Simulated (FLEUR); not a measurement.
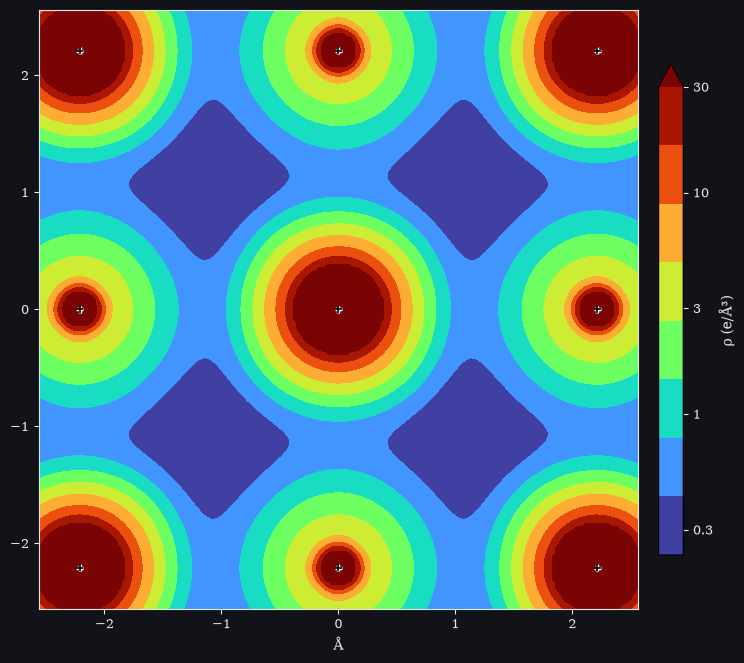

The electron density on a plane through atoms (crosses mark nuclei in the plane).

The calculation used FLEUR MaX-R8.1 (later development tree), Kohn-Sham DFT of a periodic cell, LDA, all-electron.

Candidates:
A. TaN, a = 4.42 Å, b = 4.42 Å, c = 4.42 Å, α = 90.00°, β = 90.00°, γ = 90.00°. Space group Fm-3m; a cell that goes back to a database of computed crystals (as listed there, or changed since), not necessarily the ambient phase.
B. Ti₃S₂, a = 5.43 Å, b = 5.43 Å, c = 9.71 Å, α = 90.00°, β = 90.00°, γ = 120.00°. Space group R32; a cell that goes back to a database of computed crystals (as listed there, or changed since), not necessarily the ambient phase.
C. Ge, a = 2.79 Å, b = 5.20 Å, c = 2.70 Å, α = 90.00°, β = 90.00°, γ = 90.00°. Space group Cmmm; a cell that goes back to a database of computed crystals (as listed there, or changed since), not necessarily the ambient phase.

**Which candidate gave the map?**

Candidate A: TaN on the (100) plane of the conventional cell, which holds Ta and N. Ta–N (2.21 Å): ρ at the midpoint is about 0.55 e/Å³. Ta–Ta (3.13 Å): the density is about 0.23 e/Å³ at the midpoint.

Time and hardware: 3 timed runs behind this (LDA band structure) needed 39 s to 22 min of wall time each, on one thread of Arm Neoverse V1. Launch command: `inpgen -f crystal.txt -profile fastHighL; fleur_MPI; fleur_MPI (bands)`. The hosts were shared, so the times are rough.
